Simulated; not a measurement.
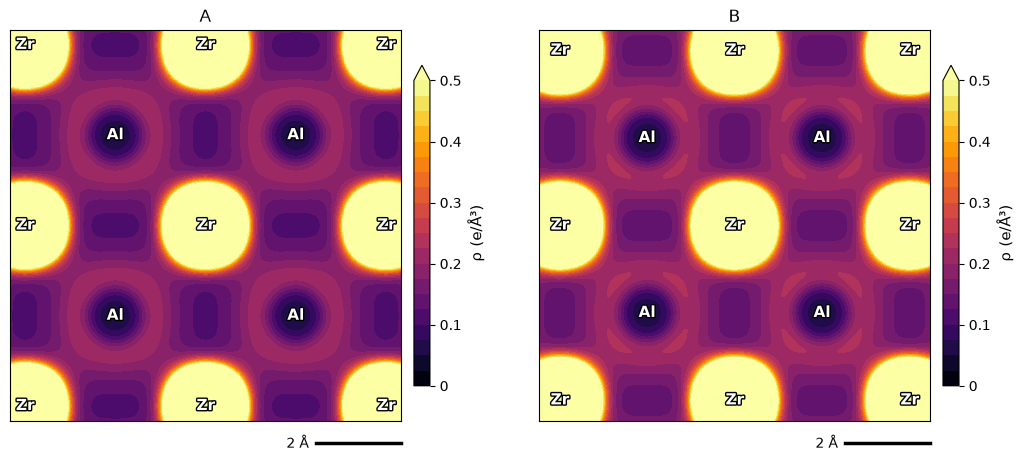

ZrAl3. The valence pseudo-density of two cells that differ in size, on the (010) plane of each (indices in the axes of the calculation cell), at one length scale and on one colour scale; one has 17.3 and the other 19.0 Å³ an atom.

The calculation used DFT PBE, scalar-relativistic, plane waves, PAW.

Core electrons are frozen (PAW), and the valence fields are smoothed inside the atomic spheres.

The larger cell:

```
Zr Al
1.0
     4.23712    0.00000    0.00000
     0.00000    4.23712    0.00000
     0.00000    0.00000    4.23712
Zr Al
1 3
Direct
  0.00000 0.00000 0.00000
  0.00000 0.50000 0.50000
  0.50000 0.00000 0.50000
  0.50000 0.50000 0.00000
```

The smaller cell: a = 4.105 Å, b = 4.105 Å, c = 4.105 Å, α = 90.00°, β = 90.00°, γ = 90.00°.

> Which panel shows the smaller cell, and what does the compression change?

Panel B is the smaller cell, by 9 % in volume. From the larger cell to the smaller, the shortest Zr–Al contact goes from 3.00 to 2.90 Å, and the density at its midpoint from 0.19 to 0.21 e/Å³; the pressure goes from −8 to 0.0 GPa.

Of two timed runs behind this (PBE single point; inputs of 4 atoms), the shorter took 1.9 s of wall time and the longer 21 s, on one thread of AMD EPYC 9R45 (Zen 5). The hosts were shared, so the times are rough. The program was a development build.
